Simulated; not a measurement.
Consider BaGaSi.

Space group P-6m2. The cell comes from a database of computed structures, not from a measurement.

```yaml
crystal:
  lattice:
    - [4.23780, 0.00000, 0.00000]
    - [-2.11890, 3.67004, 0.00000]
    - [0.00000, 0.00000, 5.18214]
  atoms:
    - { symbol: Ba, position: [0.00000, 0.00000, 0.00000] }
    - { symbol: Ga, position: [0.33333, 0.66667, 0.50000] }
    - { symbol: Si, position: [0.66667, 0.33333, 0.50000] }
```

The calculation used DFT PBE, scalar-relativistic, plane waves, PAW.

Question: What makes up the frontier states of this crystal?

Answer: The calculation finds no gap at the Fermi level. The states at the Fermi level: Ga 4p (55 %) and Si 3p (30 %) by Löwdin projection on a minimal orbital set; in space Ba about 45 %, Ga about 30 % and Si about 25 %. The two measures disagree here: the projection uses a minimal set of atomic orbitals, while the spatial cells share out diffuse density by volume.

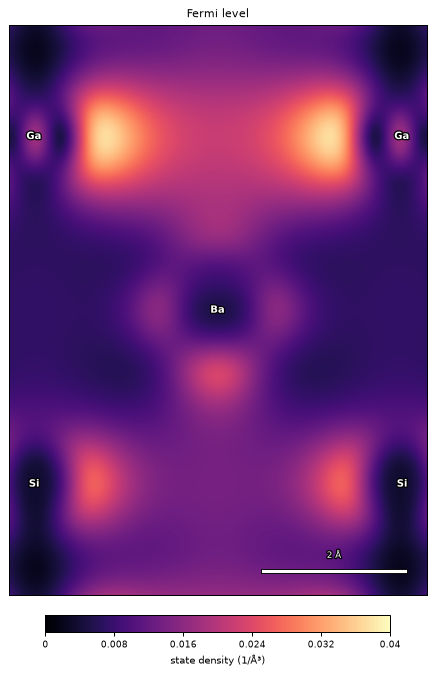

Computed densities of these states (window −0.25 to +0.25 eV about the Fermi level) on the (110) plane of the conventional cell.

Core electrons are frozen (PAW), so the fields are smoothed inside the atomic spheres.

Run time: 23 s on 1 thread of Arm Neoverse N1, with other jobs on the host, peak memory 0.41 GiB.
